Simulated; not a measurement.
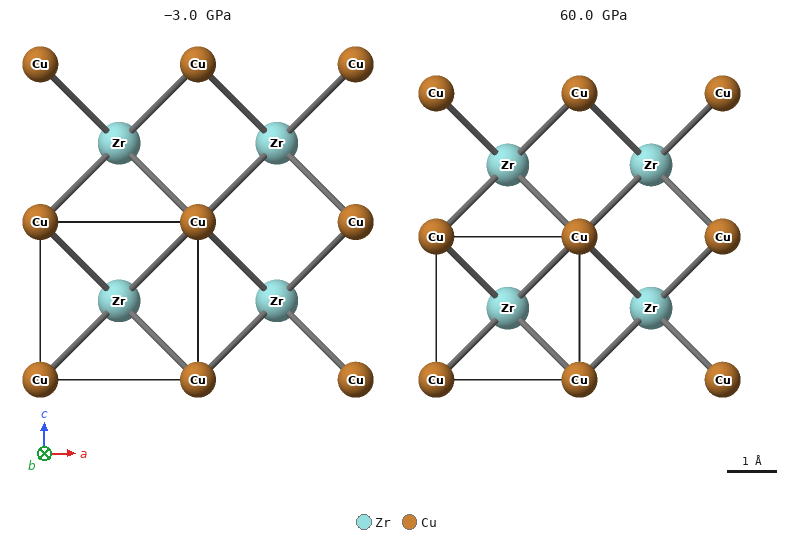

Crystalline ZrCu (set up in Pm-3m), relaxed (cell and atoms) at several target pressures. The picture shows the first and the last member. The picture is a ball-and-stick view of the cell of the calculation, repeated 2 × 1 × 2 with one cell outlined, seen along the b axis.

Computed with an electronic-structure code: DFT PBEsol, scalar-relativistic, plane waves, PAW. Settings: plane-wave cutoff 420 eV; k-point mesh 14 × 14 × 14; occupations gaussian; smearing width 0.1 eV; no spin polarisation; cell and atoms relaxed; force threshold 0.008 eV/Å.

```tsv
pressure (GPa)	volume (Å³/atom)	a (Å)
−3.0	17.180	3.251
0.0	16.772	3.225
3.0	?	?
8.0	15.885	3.167
15.0	15.268	3.126
30.0	14.246	3.054
60.0	12.859	2.952
```

Fill in the missing row.

Answer. Murnaghan's form V = V₀(1 + B′P/B₀)^(−1/B′), with V₀ = 16.772 Å³ from the row at zero pressure, fits the other rows with B₀ = 134 GPa and B′ = 3.67 (largest miss 0.012 Å³). At 3.0 GPa it gives 16.772 × (1 + 3.67 × 3.0/134)^(−1/3.67) = 16.415 Å³ per atom. The calculation gives 16.411 Å³/atom (a = 3.202 Å). The estimate is 0.004 Å³/atom too high. From the first member to the last: Zr–Zr 3.251 → 2.952 Å, Cu–Zr 2.815 → 2.556 Å.

The whole series:

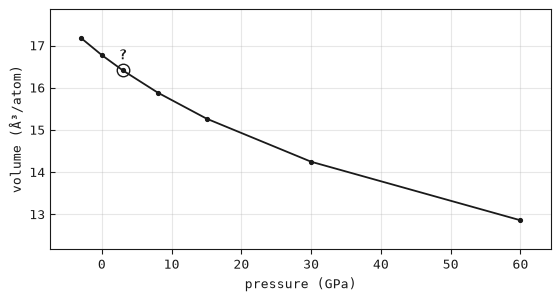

Time and hardware: 7 of the runs behind this (inputs of 2 atoms) took 6.4 to 26 s of wall time each (median 7.5 s), on one thread (processor not recorded). For example: PBEsol cell relaxation, 26 s. The program was a development build.
